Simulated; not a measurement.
# HfZrC2: phonon spectrum, part 2 of 2

The task, for HfZrC2: relax the cell, relax to small forces and stress and test dynamical stability over the zone.

DFT PBE, scalar-relativistic, plane waves, PAW. The steps go on from the part before.

**4. A stricter relaxation, with the smearing for a metal**

The response runs start from a cell at rest, found with their own mesh and filling of the bands.

input.yaml

```yaml
crystal:
  lattice:
    - [3.3092260099, 0.0, 0.0]
    - [0.0, 3.3092260099, 0.0]
    - [0.0, 0.0, 4.680049153]
  atoms:
    - { symbol: Zr, position: [0.5, 0.5, 0.5] }
    - { symbol: Hf, position: [0.0, 0.0, 0.0] }
    - { symbol: C, position: [0.0, 0.0, 0.5] }
    - { symbol: C, position: [0.5, 0.5, 0.0] }
basis:
  ecutwfc: 420
kpoints:
  mp_grid: { grid: [12, 12, 10] }
hamiltonian:
  xc: pbe
scf:
  occupations: { method: fermi_dirac, width: 0.15 }
output:
  forces: true
  stress: true
  eigenvalues: true
relax:
  adjacent_minimum: "off"
  f_tol: 0.001
  max_steps: 60
  cell: { stress_tol: 0.01 }
```

Started as:

```bash
$ dft run input.yaml --threads 2 --pin off --max-ram 6144MiB --backend cpu --events-out ev --progress --plain --runs-dir out
```

What it wrote, cut to the lines that bear on the results:

```text
Warning: RAYON_NUM_THREADS=2 ignored (pool sized by the plan → 2); use --threads N
band count auto-derived: 29 (N_el = 46.0; filled up to band 23; 28 by the electrons, moments and atoms)
[...]
Pseudopotentials: kind: paw
Pseudopotential: Zr, paw, valence charge 12, recommended cutoff 420 eV (normal), Zr.paw
Pseudopotential: Hf, paw, valence charge 26, recommended cutoff 420 eV (normal), Hf.paw
Pseudopotential: C, paw, valence charge 4, recommended cutoff 420 eV (normal), C.paw
Functional definition: PBE
[...]
Crystal: 4 atoms, lattice volume = 51.251 Å³
Basis set: ecut = 420 eV, 1023 PW (Γ), exchange–correlation on 48×48×64 points (8 copies of the dense FFT grid, shifted against one another)
Bands: 29, of which v1, the nominal top of the filled ones, is band 23 counted from 1 (22 counted from 0)
Symmetry: 16 space group operations
[...]
  atom   3  C     -0.00000000    -0.00000000     0.00000000
  atom   4  C      0.00000000     0.00000000     0.00000000
[...]
--- Stress (GPa, compression-positive) ---
        0.000869       0.000000       0.000000
        0.000000       0.000869       0.000000
        0.000000       0.000000      -0.002755
  P = ⅓ Tr σ = -0.0003 GPa (-0.003 kbar)
--- Band table (eV; the first three rows and the last of 168) ---
[...]
--- Relaxed structure (3 steps of the walk, 3 accepted, 1 SCFs on fresh bases) ---
  F+E_penalty+E_count = -20410.64824343 eV   max|allowed force component| = 1.144e-29 eV/Å   (the final SCF, on the basis selected at the relaxed cell)
  cell:  # Å, volume = 51.2579 Å³
    - [3.309417106247606, 5.361864634267362e-36, 0.0]
    - [5.361864634267362e-36, 3.309417106247606, 0.0]
    - [0.0, 0.0, 4.6801250456698]
  atoms:
    - { symbol: Zr, position: [0.5, 0.5, 0.49999999999999994] }
    - { symbol: Hf, position: [-6.013717998680322e-38, -1.0698146232077821e-38, 0.0] }
    - { symbol: C, position: [9.635269446893436e-38, 3.510546039838767e-39, 0.49999999999999994] }
    - { symbol: C, position: [0.5, 0.5, 0.0] }
```

Run time: 21 s. Hardware: 2 threads of Intel Xeon 6975P-C (Granite Rapids), shared host; peak memory 0.61 GiB.

Step by step:

```
step  E - E(step 1) (eV/cell)  largest force component (eV/Å)  pressure (GPa)  volume (Å³)
   1                   0.0000                          0.0000            0.03        51.25
   2                   0.0000                          0.0000           -0.03        51.26
   3                   0.0000                          0.0000            0.00        51.26
   4                   0.0000                          0.0000            0.00        51.26
```

Step 1 is the start. Step 4 repeats the geometry before it on a plane-wave basis chosen anew for that cell, so its energy need not be comparable with the rows above.

|  | before | after | change |
| --- | --- | --- | --- |
| a (Å) | 3.309 | 3.309 | 0.0 % |
| b (Å) | 3.309 | 3.309 | 0.0 % |
| c (Å) | 4.680 | 4.680 | 0.0 % |
| volume (Å³/atom) | 12.81 | 12.81 | 0.0 % |
| shortest distance (Å) | 2.340 | 2.340 | 0.0 % |
| space group (0.01 Å) | P4/mmm | P4/mmm | same |

The run keeps the 16 symmetry operations of the start, so it could not have lowered the symmetry.

**5. Changed: n_extra_bands 2**

input.yaml

```yaml
crystal:
  lattice:
    - [3.3094171062, 0.0, 0.0]
    - [0.0, 3.3094171062, 0.0]
    - [0.0, 0.0, 4.6801250457]
  atoms:
    - { symbol: Zr, position: [0.5, 0.5, 0.5] }
    - { symbol: Hf, position: [0.0, 0.0, 0.0] }
    - { symbol: C, position: [0.0, 0.0, 0.5] }
    - { symbol: C, position: [0.5, 0.5, 0.0] }
basis:
  ecutwfc: 420
kpoints:
  mp_grid: { grid: [12, 12, 10] }
hamiltonian:
  xc: pbe
scf:
  occupations: { method: fermi_dirac, width: 0.15 }
  n_extra_bands: 2
output:
  forces: true
  eigenvalues: true
  stress: true
```

Started as:

```bash
$ dft run input.yaml --threads 2 --pin off --max-ram 6144MiB --backend cpu --events-out ev --progress --plain --runs-dir out
```

What it wrote, cut to the lines that bear on the results:

```text
Warning: RAYON_NUM_THREADS=2 ignored (pool sized by the plan → 2); use --threads N
scf.n_extra_bands = 2 over 23 filled bands (N_el = 46.0): the run solves 25 bands
[...]
[... 5 set-up lines as earlier in the session ...]
[...]
Crystal: 4 atoms, lattice volume = 51.258 Å³
Basis set: ecut = 420 eV, 1023 PW (Γ), exchange–correlation on 48×48×64 points (8 copies of the dense FFT grid, shifted against one another)
Bands: 25, of which v1, the nominal top of the filled ones, is band 23 counted from 1 (22 counted from 0)
[... 2 set-up lines as earlier in the session ...]
[...]
the search or the solves at the SCF's close seem to have found levels that the self-consistency loop had missed (the run counts 2). By its estimate they hold under 1e-12 electrons; where the run keeps them, the occupations were computed again with them
[...]
SCF converged after 6 iterations
Free energy (F): -20410.648243 eV
[...]
E sigma→0 (E₀):  -20410.624395 eV
Entropy (-TS):   -0.047696 eV (-11.924 meV/atom)
Fermi energy:    17.402212 eV
[...]
--- Forces (eV/Å), atoms counted from 1 ---
  atom   1  Zr     0.00000000     0.00000000     0.00000000
  atom   2  Hf     0.00000000     0.00000000     0.00000000
  atom   3  C     -0.00000000     0.00000000     0.00000000
  atom   4  C      0.00000000    -0.00000000     0.00000000
[...]
--- Stress (GPa, compression-positive) ---
        0.001228       0.000000       0.000000
        0.000000       0.001228       0.000000
        0.000000       0.000000      -0.002161
  P = ⅓ Tr σ = 0.0001 GPa (0.001 kbar)
--- Band table (eV; the first three rows and the last of 168) ---
[... band rows left out ...]
[...]
```

Run time: 5.3 s. Hardware: 2 threads of Intel Xeon 6975P-C (Granite Rapids), shared host; peak memory 0.56 GiB.

```
    run     ending  energy change  pressure (GPa)  gap (eV)  force (eV/Å)  cycles   time
 step 4  converged              0             0.0      0.00          0.00      21   21 s
variant  converged   0.0 meV/atom             0.0      0.00          0.00       6  5.3 s
```

With the changed band count the energy agrees within 0.5 meV/atom.

**6. Force constants and dispersion**

input.yaml

```yaml
crystal:
  lattice:
    - [3.3094171062, 0.0, 0.0]
    - [0.0, 3.3094171062, 0.0]
    - [0.0, 0.0, 4.6801250457]
  atoms:
    - { symbol: Zr, position: [0.5, 0.5, 0.5] }
    - { symbol: Hf, position: [0.0, 0.0, 0.0] }
    - { symbol: C, position: [0.0, 0.0, 0.5] }
    - { symbol: C, position: [0.5, 0.5, 0.0] }
basis:
  ecutwfc: 420
kpoints:
  mp_grid: { grid: [12, 12, 10] }
hamiltonian:
  xc: pbe
scf:
  occupations: { method: fermi_dirac, width: 0.15 }
output:
  eigenvalues: true
phonons:
  method: dfpt
  eigenvectors: true
  qmesh: [4, 4, 2]
  temperatures: { t_max: 1000, t_step: 100 }
  qpath:
    path:
      - [[0.0, 0.0, 0.0], [0.0, 0.5, 0.0], [0.5, 0.5, 0.0], [0.0, 0.0, 0.0], [0.0, 0.0, 0.5], [0.0, 0.5, 0.5], [0.5, 0.5, 0.5], [0.0, 0.0, 0.5]]
      - [[0.0, 0.5, 0.0], [0.0, 0.5, 0.5]]
      - [[0.5, 0.5, 0.0], [0.5, 0.5, 0.5]]
    npoints: 8
```

Started as:

```bash
$ dft run input.yaml --threads 2 --pin off --max-ram 6144MiB --backend cpu --events-out ev --progress --plain --runs-dir out
```

What it wrote:

```text
Warning: RAYON_NUM_THREADS=2 ignored (pool sized by the plan → 2); use --threads N
band count auto-derived: 29 (N_el = 46.0; filled up to band 23; 28 by the electrons, moments and atoms)
[... 10 set-up lines as earlier in the session ...]
Crystal: 4 atoms, lattice volume = 51.258 Å³
Basis set: ecut = 420 eV, 1023 PW (Γ), exchange–correlation on 48×48×64 points (8 copies of the dense FFT grid, shifted against one another)
Bands: 29, of which v1, the nominal top of the filled ones, is band 23 counted from 1 (22 counted from 0)
[... 1 set-up line as earlier in the session ...]
k-points: 168 of 1440
[... 10 set-up lines as earlier in the session ...]
SCF iter   1: F=—  HF=-20410.648634 eV  |F-HF|=—  |Δ(HF+E_count)|=         —  Δρ=1.64e-3  dr2=3.04e-3  ethr=1.77e-3  ⟨swp⟩=3.8  Hψ=16250  notcnv=0
preconditioner: auto → Kerker (q_TF=auto, 2.680 Å⁻¹)  [metal: Δε(μ)=0.017 eV  Ē_g=17.256 eV  σ=0.150 eV  W_gap=0.03  n_scr=14 (ndim 8)  ℏωp=33.6 eV  f_vac=0.000  D(μ)=0.63/eV (n_scr^D=2)]
SCF iter   2: F=—  HF=-20410.648344 eV  |F-HF|=—  |Δ(HF+E_count)|=   2.90e-4  Δρ=8.08e-4  dr2=7.19e-4  ethr=6.61e-6  ⟨swp⟩=2.0  Hψ=7433  notcnv=0
SCF iter   3: F=—  HF=-20410.648264 eV  |F-HF|=—  |Δ(HF+E_count)|=   8.01e-5  Δρ=2.60e-4  dr2=9.09e-5  ethr=1.56e-6  ⟨swp⟩=2.0  Hψ=5296  notcnv=0
SCF iter   4: F=—  HF=-20410.648244 eV  |F-HF|=—  |Δ(HF+E_count)|=   2.04e-5  Δρ=7.48e-5  dr2=4.65e-6  ethr=1.98e-7  ⟨swp⟩=2.0  Hψ=5397  notcnv=0
SCF iter   5: F=—  HF=-20410.648245 eV  |F-HF|=—  |Δ(HF+E_count)|=   9.93e-7  Δρ=4.40e-5  dr2=9.36e-7  ethr=1.01e-8  ⟨swp⟩=2.0  Hψ=8728  notcnv=0
SCF iter   6: F=—  HF=-20410.648243 eV  |F-HF|=—  |Δ(HF+E_count)|=   1.13e-6  Δρ=1.48e-5  dr2=7.63e-8  ethr=2.04e-9  ⟨swp⟩=2.0  Hψ=8718  notcnv=0
SCF iter   7: F=—  HF=-20410.648243 eV  |F-HF|=—  |Δ(HF+E_count)|=   1.53e-8  Δρ=3.68e-6  dr2=7.89e-9  ethr=1.66e-10  ⟨swp⟩=2.1  Hψ=8489  notcnv=0
SCF iter   8: F=—  HF=-20410.648243 eV  |F-HF|=—  |Δ(HF+E_count)|=  7.86e-10  Δρ=1.15e-6  dr2=4.64e-10  ethr=1.72e-11  ⟨swp⟩=2.0  Hψ=8730  notcnv=0
SCF iter   9: F=—  HF=-20410.648243 eV  |F-HF|=—  |Δ(HF+E_count)|=  1.82e-11  Δρ=3.30e-7  dr2=6.18e-11  ethr=1.01e-12  ⟨swp⟩=2.0  Hψ=8725  notcnv=0
SCF iter  10: F=-20410.648243 eV  HF=-20410.648243 eV  |F-HF|=3.64e-12  |Δ(HF+E_count)|=  7.28e-12  Δρ=1.14e-7  dr2=7.01e-12  ethr=1.00e-12  ⟨swp⟩=5.7  Hψ=21061  notcnv=0
SCF 1 converged in 10 iterations: F = -20410.648243 eV  dr2 = 7.01e-12
Initial density: read from a saved state, or passed on in memory by an earlier SCF of this step, an earlier step, the calling program or the single point that the run made first
iter 1 solved again at ethr=1.75e-8 eV; its pass at ethr=3.10e-3 eV (dr2=8.05e-6 eV) is discarded
SCF iter   1: F=—  HF=-20410.648244 eV  |F-HF|=—  |Δ(HF+E_count)|=         —  Δρ=3.71e-7  dr2=5.54e-11  ethr=1.75e-8  ⟨swp⟩=3.6  Hψ=31008  notcnv=0
eigensolver tolerance schedule: the retry pair's looser diagonalisation over-reported the residual by 145474.12 of it (diagonalisation noise at 4.60 of the residual, at the tolerance the schedule requests for it); recorded, not acted on — ethr = c·dr2/N_el stays at c = 1.0e-1
preconditioner: auto → Kerker (q_TF=auto, 2.680 Å⁻¹)  [metal: Δε(μ)=0.019 eV  Ē_g=17.245 eV  σ=0.150 eV  W_gap=0.03  n_scr=14 (ndim 8)  ℏωp=33.6 eV  f_vac=0.000  D(μ)=0.63/eV (n_scr^D=2)]
SCF iter   2: F=—  HF=-20410.648243 eV  |F-HF|=—  |Δ(HF+E_count)|=   3.21e-7  Δρ=2.28e-7  dr2=2.98e-11  ethr=1.00e-12  ⟨swp⟩=3.6  Hψ=12370  notcnv=0
SCF iter   3: F=-20410.648243 eV  HF=-20410.648243 eV  |F-HF|=0.00e0  |Δ(HF+E_count)|=  7.28e-12  Δρ=1.34e-7  dr2=8.94e-12  ethr=1.00e-12  ⟨swp⟩=2.1  Hψ=13303  notcnv=0
SCF 2 converged in 3 iterations: F = -20410.648243 eV  dr2 = 8.94e-12
phonons: the bands overlap, so this run is a metal and interpolates without the dipole-dipole term. If the crystal is really an insulator or semiconductor, its LO-TO splitting is missing
NSCF: frozen V_eff on 168 k-points
NSCF: frozen V_eff on 294 k-points
DFPT response loops at q = (0, 0, 0) (fractional): preconditioner auto → Kerker (q_TF=auto, 2.680 Å⁻¹) (partly filled bands, converged f_vac=0.000); β = 1.00, the filter's whole step (`scf.mixing.beta` (0.50) is not read by the response loops under this deck's `scf.mixing.preconditioner`; to damp them name `kerker` or `kerker_dos`, under which they read `scf.mixing.beta`, and type it under 1.00, their step now; both keys bind the ground state too); Broyden in place of MSR1
NSCF: frozen V_eff on 588 k-points
DFPT response loops at q = (0, 0, -0.5) (fractional): mixed as the last ones told, above
NSCF: frozen V_eff on 1008 k-points
DFPT response loops at q = (0, 0.25, 0) (fractional): mixed as the last ones told, above
NSCF: frozen V_eff on 1008 k-points
DFPT response loops at q = (0, 0.25, -0.5) (fractional): mixed as the last ones told, above
NSCF: frozen V_eff on 588 k-points
DFPT response loops at q = (0, -0.5, 0) (fractional): mixed as the last ones told, above
NSCF: frozen V_eff on 588 k-points
DFPT response loops at q = (0, -0.5, -0.5) (fractional): mixed as the last ones told, above
NSCF: frozen V_eff on 1728 k-points
DFPT response loops at q = (0.25, 0.25, 0) (fractional): mixed as the last ones told, above
NSCF: frozen V_eff on 1728 k-points
DFPT response loops at q = (0.25, 0.25, -0.5) (fractional): mixed as the last ones told, above
NSCF: frozen V_eff on 1008 k-points
DFPT response loops at q = (0.25, -0.5, 0) (fractional): mixed as the last ones told, above
NSCF: frozen V_eff on 1008 k-points
DFPT response loops at q = (0.25, -0.5, -0.5) (fractional): mixed as the last ones told, above
NSCF: frozen V_eff on 588 k-points
DFPT response loops at q = (-0.5, -0.5, 0) (fractional): mixed as the last ones told, above
NSCF: frozen V_eff on 588 k-points
DFPT response loops at q = (-0.5, -0.5, -0.5) (fractional): mixed as the last ones told, above
SCF converged after 10 iterations
Free energy (F): -20410.648243 eV
Harris-Foulkes:  -20410.648243 eV  (|F-HF|=3.64e-12)
Internal energy: -20410.600545 eV  (E = F + TS)
E sigma→0 (E₀):  -20410.624394 eV
Entropy (-TS):   -0.047698 eV (-11.925 meV/atom)
Fermi energy:    17.402197 eV
--- Per-component energies (eV) ---
  E_band       = 20.952342
  E_kinetic    = 933.482708
  E_local      = -6298.422347  (includes V_loc(G=0)·N_el)
  E_nonlocal   = -1112.734367
  E_hartree    = 2873.390274
  E_xc         = -560.218062
  E_vxc        = -579.555002  (∫ρ·V_xc dr)
  E_paw        = -10078.444672  (= ΣΔE_a)
  E_vpaw       = 1331.400715  (= ΣTr[D̂ρ^β])
  E_aug_tail   = 0.000038  (compensation charges beyond the density's cutoff)
  E_ewald      = -6167.654116
  E_smearing   = -0.047698  (= −TS)
  E_closure    = 0.000000  (closes the sum)
  Σ components = -20410.648243   (vs F -20410.648243, Δ=0.00e0)
--- Band table (eV; the first three rows and the last of 168) ---
  k-point 0: bands = ["-43.7362", "-30.6308", "-12.5201", "-12.3347", "-12.3347", "-8.7659", "-8.5475", "-8.5475", "5.5793", "6.2990", "6.3015", "6.3015", "6.3085", "6.3306", "6.3349", "6.3349", "7.1290", "15.0519", "15.6267", "17.3786", "17.3786", "18.3751", "18.3751", "18.3779", "18.6125", "18.6125", "18.6274", "20.4209", "20.4527"]
  k-point 1: bands = ["-43.7362", "-30.6308", "-12.5190", "-12.3344", "-12.3344", "-8.7724", "-8.5479", "-8.5479", "5.6568", "6.2989", "6.3015", "6.3015", "6.3044", "6.3305", "6.3350", "6.3350", "7.1633", "14.8769", "15.6783", "17.3403", "17.3403", "17.6507", "17.9381", "17.9381", "18.5132", "19.1649", "19.1649", "20.4543", "21.1473"]
  k-point 2: bands = ["-43.7362", "-30.6309", "-12.5159", "-12.3335", "-12.3335", "-8.7891", "-8.5492", "-8.5492", "5.8739", "6.2986", "6.2992", "6.3015", "6.3015", "6.3304", "6.3353", "6.3353", "7.2433", "14.4576", "15.8315", "16.4694", "17.2393", "17.2393", "17.5272", "17.5272", "18.2045", "19.9134", "19.9134", "20.5515", "22.0998"]
  k-point 167: bands = ["-43.7117", "-30.5589", "-12.6091", "-12.6091", "-12.4448", "-8.9385", "-8.9385", "-8.7300", "6.2698", "6.3052", "6.3076", "6.3076", "6.3263", "6.3315", "6.3315", "7.8517", "7.8800", "14.4202", "14.6768", "14.6768", "14.7531", "15.0568", "15.0568", "20.7167", "20.7167", "20.9866", "20.9866", "23.1195", "24.0087"]
--- Phonons (Γ-DFPT): 8 representative perturbations + reference (Σ response iterations 24) ---
  ASR residual: 3.750e-4 → 0.000e0 eV/Å²; symmetrization residual: 1.749e-6 eV/Å²
  ASR residual per site (eV/Å²): 3.75e-4 2.31e-4 6.96e-5 1.58e-4
  Γ frequencies (cm⁻¹): 0.00 0.00 0.00 179.08 179.08 226.74 422.41 422.41 424.35 473.61 473.61 552.19
--- Phonons (arbitrary-q DFPT): 12 irreducible q on the 4×4×2 mesh ---
  q = [0.0000, 0.0000, 0.0000] (star 1, of the zone-centre solve; hermiticity 2.28e-7, symmetrization 2.14e-12): -0.00 0.00 0.00 179.08 179.08 226.74 422.41 422.41 424.35 473.61 473.61 552.19
  q = [0.0000, 0.0000, -0.5000] (star 1, 8 solved perturbations in 1848 linear systems a pass and spin channel, the states on 294 of 1440 k-point pairs; hermiticity 2.76e-7, symmetrization 1.38e-7): 109.37 109.37 150.16 150.16 152.87 218.03 436.35 436.35 459.13 459.13 588.25 602.34
  q = [0.0000, 0.2500, 0.0000] (star 4, 12 solved perturbations on 504 of 1440 k-point pairs; hermiticity 1.74e-7, symmetrization 4.71e-14): 92.57 93.90 142.87 181.17 219.50 235.70 448.94 469.52 503.73 539.34 547.48 580.08
  q = [0.0000, 0.2500, -0.5000] (star 4, 12 solved perturbations on 504 of 1440 k-point pairs; hermiticity 2.08e-7, symmetrization 1.04e-7): 121.17 135.51 137.01 172.16 243.41 246.71 477.05 489.51 515.91 530.90 619.80 630.52
  q = [0.0000, -0.5000, 0.0000] (star 2, 12 solved perturbations on 294 of 1440 k-point pairs; hermiticity 6.92e-8, symmetrization 6.94e-9): 124.09 145.96 179.95 195.67 199.68 284.37 495.53 514.52 531.35 538.96 629.75 634.78
  q = [0.0000, -0.5000, -0.5000] (star 2, 12 solved perturbations on 294 of 1440 k-point pairs; hermiticity 1.32e-7, symmetrization 2.82e-8): 127.01 139.33 151.06 184.52 275.42 305.54 517.87 521.38 531.62 535.04 662.03 670.37
  q = [0.2500, 0.2500, 0.0000] (star 4, 8 solved perturbations in 5328 linear systems a pass and spin channel, the states on 864 of 1440 k-point pairs; hermiticity 1.14e-7, symmetrization 3.60e-14): 120.55 121.69 159.67 213.76 215.56 236.70 446.13 447.66 527.39 528.38 590.91 597.63
  q = [0.2500, 0.2500, -0.5000] (star 4, 8 solved perturbations in 5328 linear systems a pass and spin channel, the states on 864 of 1440 k-point pairs; hermiticity 1.69e-7, symmetrization 5.97e-8): 138.36 140.92 143.88 202.29 252.44 252.67 501.76 508.37 526.93 543.51 626.65 637.93
  q = [0.2500, -0.5000, 0.0000] (star 4, 12 solved perturbations on 504 of 1440 k-point pairs; hermiticity 1.01e-7, symmetrization 7.95e-9): 147.96 148.25 174.66 203.56 221.28 262.44 480.15 503.87 523.22 527.67 581.53 582.21
  q = [0.2500, -0.5000, -0.5000] (star 4, 12 solved perturbations on 504 of 1440 k-point pairs; hermiticity 1.76e-7, symmetrization 8.57e-8): 150.19 153.92 158.90 216.78 262.92 274.50 521.14 529.08 533.83 533.91 623.01 633.27
  q = [-0.5000, -0.5000, 0.0000] (star 1, 8 solved perturbations in 1848 linear systems a pass and spin channel, the states on 294 of 1440 k-point pairs; hermiticity 2.00e-7, symmetrization 2.26e-11): 149.53 158.22 158.22 205.54 246.06 246.06 454.74 470.55 470.55 486.69 551.42 551.42
  q = [-0.5000, -0.5000, -0.5000] (star 1, 8 solved perturbations in 1848 linear systems a pass and spin channel, the states on 294 of 1440 k-point pairs; hermiticity 8.69e-8, symmetrization 4.41e-8): 168.74 168.74 172.26 243.86 243.86 249.18 526.15 526.15 526.82 526.82 582.79 602.96
  sum rule: each row above includes the acoustic sum rule's correction from the zone centre's row sums; it moved no ω² by more than (1.89 cm⁻¹)²
  mesh force constants: q→R imaginary residual 5.11e-18; ASR residual 3.750e-4 → 0.000e0 eV/Å²; symmetrization residual 7.105e-15 eV/Å²
  interpolated dispersion: 75 rows × 12 modes
  density of states and harmonic sums: on the 20×20×14 q-mesh, interpolated from the force constants of a 4×4×2 supercell (no non-analytic term)
  largest difference from the sums on the solved wave vectors: F 2.05e-2 eV, S 2.85e-5 and C_V 8.03e-6 eV/K
  zero-point energy: 0.267988 eV/cell   skipped modes (ω ≤ 0): 3   left out of the sums: 4.46e-5 of the cell's modes: C_V's classical limit lies that fraction below 3 k_B per atom; for a crystal, a wire or a layer, F and S can be off by more, and a phonons.interpolated_qmesh denser along its periods is the remedy for the sampling
```

Wall time 34 min (2 threads of Intel Xeon 6975P-C (Granite Rapids), shared host); peak memory 3.4 GiB.

From phbands.tsv, interpolated from the 4×4×2 mesh, the frequencies at the labelled points (cm⁻¹; i: imaginary):

```
point                                      frequencies
    X  124 146 180 196 200 284 496 514 531 539 630 635
    M  150 158 158 206 246 246 455 471 471 487 551 551
    Z  109 109 150 150 153 218 436 436 459 459 588 602
    R  127 139 151 184 275 306 518 521 532 535 662 670
    A  169 169 172 244 244 249 526 526 527 527 583 603
```

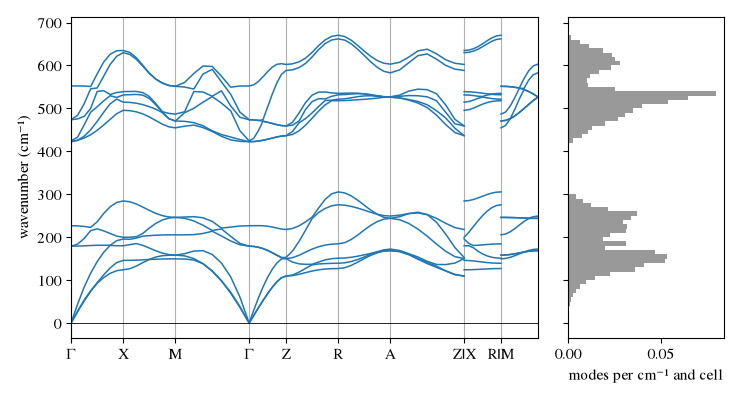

Phonon dispersion and density of states; imaginary frequencies are drawn below zero.

Harmonic thermodynamics from phthermo.tsv, per atom:

```
T (K)  F_vib (meV)  S (k_B)  C_V (k_B)
    0         67.0     0.00       0.00
  100         65.6     0.51       0.92
  200         57.2     1.44       1.79
  300         41.1     2.27       2.29
  400         18.5     2.97       2.55
  500         -9.7     3.55       2.69
  600        -42.5     4.05       2.78
  700        -79.3     4.49       2.84
  800       -119.7     4.87       2.87
  900       -163.1     5.21       2.90
 1000       -209.3     5.51       2.92
```

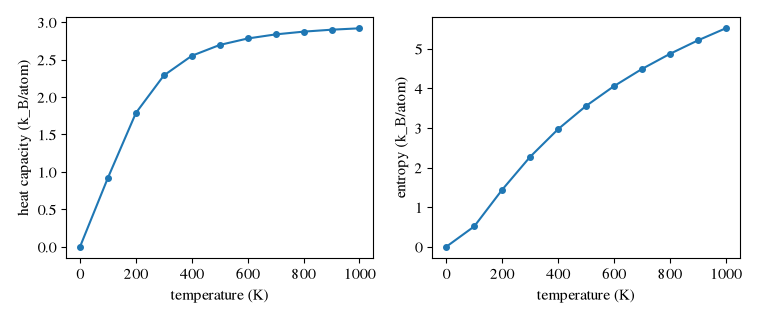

Harmonic heat capacity and entropy; the classical limit of the heat capacity is 3 k_B.

**7. What came out**

This closing draws on all 2 parts. Changes of volume or cell count from the first structure of part 1.

| quantity | value |
| --- | --- |
| relaxed cell | a = 3.309 Å, b = 3.309 Å, c = 4.680 Å, α = 90.00°, β = 90.00°, γ = 90.00° |
| space group (0.01 Å) | P4/mmm (No. 123) |
| volume | 12.81 Å³/atom |
| formation energy (elements from runs with the same settings, not shown) | -0.88 eV/atom |
| highest frequency on the q mesh | 670 cm⁻¹ |
| zero-point energy | 67.0 meV/atom |
| S and C_V at 300 K | 2.27 and 2.29 k_B/atom |
| step 5, run with n_extra_bands 2 (against step 4) | 0.0 meV/atom |

In words: The volume hardly moved (+0.5 %). On the 4×4×2 q mesh all modes are real. At 300 K the heat capacity has reached 76 % of the Dulong–Petit value. Spin-orbit coupling is left out for Hf. In a metal such response values depend on mesh and smearing, which were not converged here.
